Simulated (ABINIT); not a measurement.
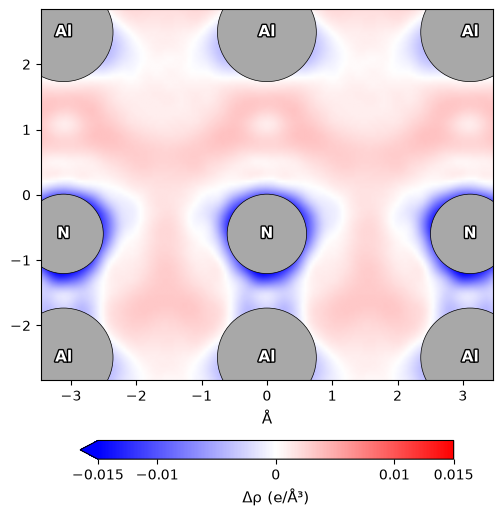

AlN. Difference of the valence pseudo-densities of two functionals at the same geometry, on the (100) plane of the calculation cell: OLYP less HCTH407.

Both computed with ABINIT (plane waves, PAW), on the same k-point mesh. Grey discs cover the atomic cores.

Q: Where does the change of functional move the electrons?

A: Against HCTH407, OLYP gives less density around N (−0.004 e/Å³ on average at 0.8 Å from the nucleus) and more density in the space between the atoms (+0.002 e/Å³ on average).

Wall-clock times with 4 atoms in the input: OLYP band structure, 64 s; HCTH407 band structure, 74 s. They ran on one thread of Arm Neoverse V2. Each time covers all that its run computed. The hosts were shared, so the times are rough.
